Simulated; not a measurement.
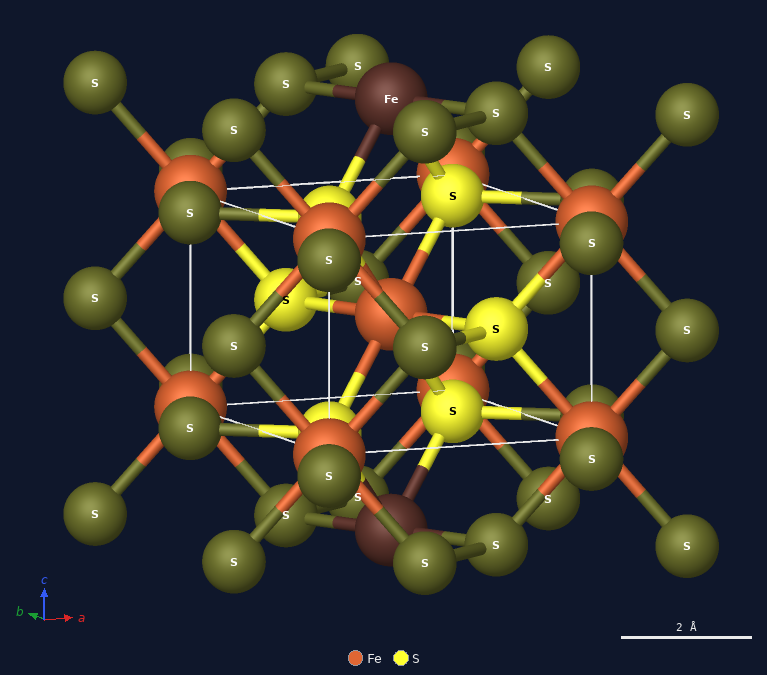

View slightly off an axis, drawn as a ball-and-stick model. The conventional unit cell is drawn as a box. Atoms outside the box are added where they are bonded to one inside, in fainter colours.

FeS2, space group Pnnm (No. 58), a = 4.431 Å, b = 5.401 Å, c = 3.379 Å, α = 90.00°, β = 90.00°, γ = 90.00°. It derives from a structure listed in the Materials Project. Earlier steps of the study, as a rule a relaxation of our own, may have changed the cell and positions, so they can lie some per cent off the listed ones. A calculation with the program used it as input.

This one geometry was computed with an electronic-structure code (DFT, plane waves, PAW) at three levels of theory: HSE06, PBE and r2SCAN. It was relaxed beforehand with r2SCAN.

How does the band gap change with the level of theory?

PBE: a gap of 0.85 eV, indirect; r2SCAN: a gap of 1.34 eV, indirect; HSE06: a gap of 2.25 eV, indirect.

Collect the results in a table.

| level | cutoff (eV) | k-mesh of the run's cell | gap (eV) | pressure (GPa) |
| --- | --- | --- | --- | --- |
| HSE06 | 420 | 4×4×4 | 2.25 | -0.5 |
| PBE | 420 | 6×6×8 | 0.85 | 0.8 |
| r2SCAN | 500 | 6×6×8 | 1.34 | 0.0 |

Gaps are taken on the k-mesh, the band path or extra points of each run.

Wall-clock times with 6 atoms in the input: PBE single point, 3.7 s; r2SCAN single point, 9.3 s; HSE06 single point, 74 s. They ran on 4 threads of Intel Xeon Platinum 8488C (Sapphire Rapids). The times give a sense of scale, and aren't a controlled comparison. The hosts were shared, so the times are rough. The program was a development build.
